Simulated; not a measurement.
The coordinates of a crystal:

```
Ga Sb
1.0
     6.07152    0.00000    0.00000
     0.00000    6.07152    0.00000
     0.00000    0.00000    6.07152
Ga Sb
4 4
Direct
  0.00000 0.00000 0.00000
  0.00000 0.50000 0.50000
  0.50000 0.00000 0.50000
  0.50000 0.50000 0.00000
  0.25000 0.25000 0.25000
  0.25000 0.75000 0.75000
  0.75000 0.25000 0.75000
  0.75000 0.75000 0.25000
```

Question: Work out the structure from the coordinates.

Answer: The solid is GaSb. The structure has F-43m (No. 216) symmetry and a face-centred cubic lattice. It adopts the structure known as zinc blende (sphalerite type). In the cell are 4 Ga, 4 Sb, which makes 4 formula units. Each Ga atom is coordinated by four Sb in a tetrahedral arrangement at 2.63 Å. Sb bonds to four Ga in a tetrahedral arrangement at 2.63 Å. The bonds build a three-dimensional framework.

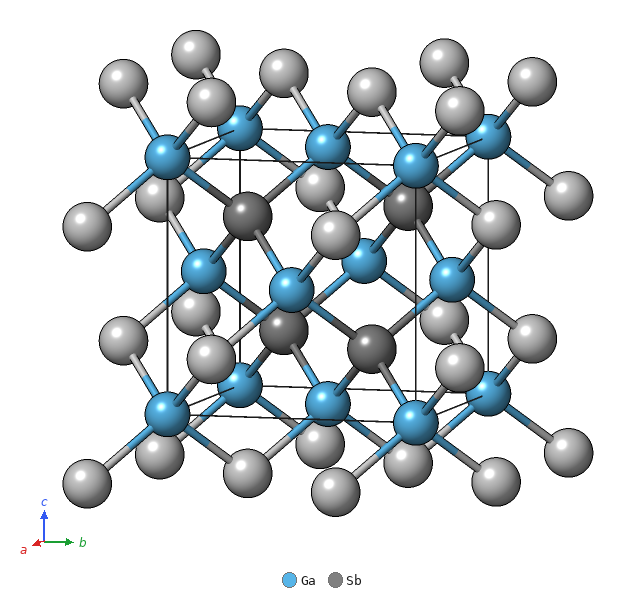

Structure drawing (ball-and-stick), viewed slightly off an axis. One conventional unit cell is framed, with atoms on its boundary repeated. Periodic images bonded to atoms of the box are shown as well, in fainter colours.

The cell started as a structure as deposited in the Crystallography Open Database. Earlier steps of the study may have refined or changed the cell and positions. The program was used for an electronic-structure calculation on it.

Time and hardware: the PBEsol phonon run behind this took 26 s of wall time on one thread of AMD EPYC 9R45 (Zen 5), with a peak memory of 0.83 GiB. Command: `dft run input.yaml --threads 1 --pin off --max-ram 3072MiB --backend cpu --events-out ev --progress --plain --runs-dir out`. The host was shared, so the time is rough. The program was a development build.
